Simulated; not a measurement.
Consider CdO.

```
Cd O
1.0
     4.66746    0.00000    0.00000
     0.00000    4.66746    0.00000
     0.00000    0.00000    4.66746
Cd O
4 4
Direct
  0.00000 0.00000 0.00000
  0.50000 0.50000 0.00000
  0.50000 0.00000 0.50000
  0.00000 0.50000 0.50000
  0.50000 0.00000 0.00000
  0.00000 0.50000 0.00000
  0.00000 0.00000 0.50000
  0.50000 0.50000 0.50000
```

Space group Fm-3m; computed pressure about 15 GPa in this cell.

Computed with Kohn-Sham DFT of a periodic cell, BLYP, built-in PAW.

Q: What can the converged valence pseudo-density and electron localisation function tell about the bonding?

A: Cd–O (2.33 Å): the density is about 0.37 e/Å³ at the midpoint; the ELF is about 0.10 at the midpoint: no localised pair shows between them.

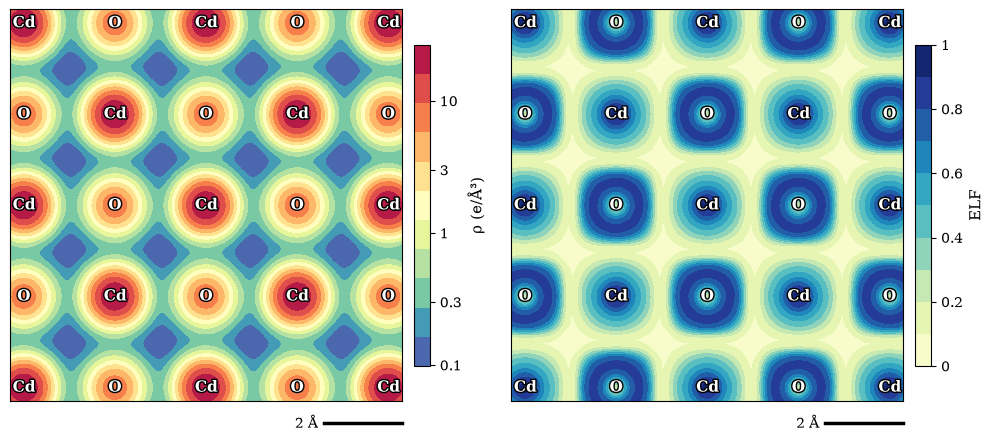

Computed valence pseudo-density and electron localisation function on the (100) plane of the conventional cell, in this order. 

In a PAW calculation such maps are meaningful between the atoms, not at the nuclei.

Time and hardware: the BLYP single point behind this (2 atoms in its input) took 0.9 s of wall time on 2 threads of Arm Neoverse V2, with a peak memory of 0.26 GiB. The host was shared with other jobs. The program was a development build.
